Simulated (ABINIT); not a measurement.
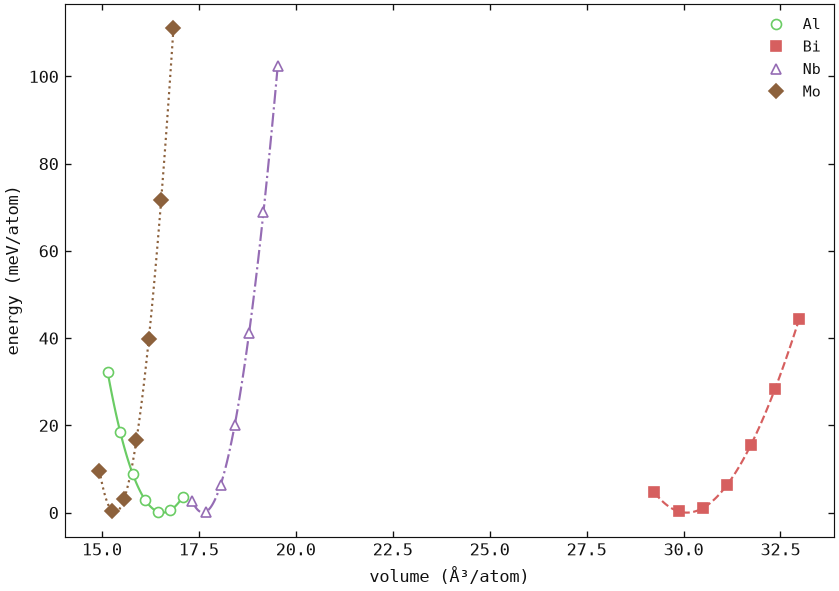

Plotted: energy against volume, with one curve for each element, for Al, Bi, Mo and Nb (all in space group Im-3m (No. 229)).

Computed with ABINIT 10.8.3: plane-wave DFT, no spin polarisation; energies at scaled volumes of the given cell, shape and fractions fixed, counted from the fit's minimum, third-order Birch-Murnaghan fit. Level: PBEsol.

- occupations: Fermi–Dirac
- smearing width: 0.05 eV
- potentials: PseudoDojo NC SR PBEsol v0.4.1 standard

Settings that differ: Al: wave cutoff 544 eV, k mesh 12×12×12; Bi: wave cutoff 898 eV, k mesh 9×9×9; Nb: wave cutoff 1120 eV, k mesh 11×11×11; Mo: wave cutoff 1090 eV, k mesh 12×12×12.

Give the values behind the plot as a table.

Al:
```tsv
volume (Å³/atom)	energy (meV/atom)
15.15	32.21
15.47	18.55
15.79	8.92
16.12	2.92
16.44	0.22
16.76	0.52
17.08	3.55
```

Bi:
```tsv
volume (Å³/atom)	energy (meV/atom)
29.25	4.62
29.87	0.31
30.49	1.02
31.12	6.27
31.74	15.57
32.36	28.42
32.98	44.41
```

Nb:
```tsv
volume (Å³/atom)	energy (meV/atom)
17.32	3
17.69	0
18.06	6
18.43	20
18.80	41
19.17	69
19.53	102
```

Mo:
```tsv
volume (Å³/atom)	energy (meV/atom)
14.94	10
15.26	0
15.57	3
15.89	17
16.21	40
16.53	72
16.85	111
```

Keep in mind: pressures at fixed basis lie under the slope of the energies; spin-orbit coupling left out, heavy elements (Bi).

Timing: 4 timed runs behind this (PBEsol equation of state) took 23 s to 2 min of wall time each, on one thread of various Arm Neoverse and Intel Xeon processors. Launch command: `abinit run.abi > log 2>&1`. The hosts were shared, so the times are rough.
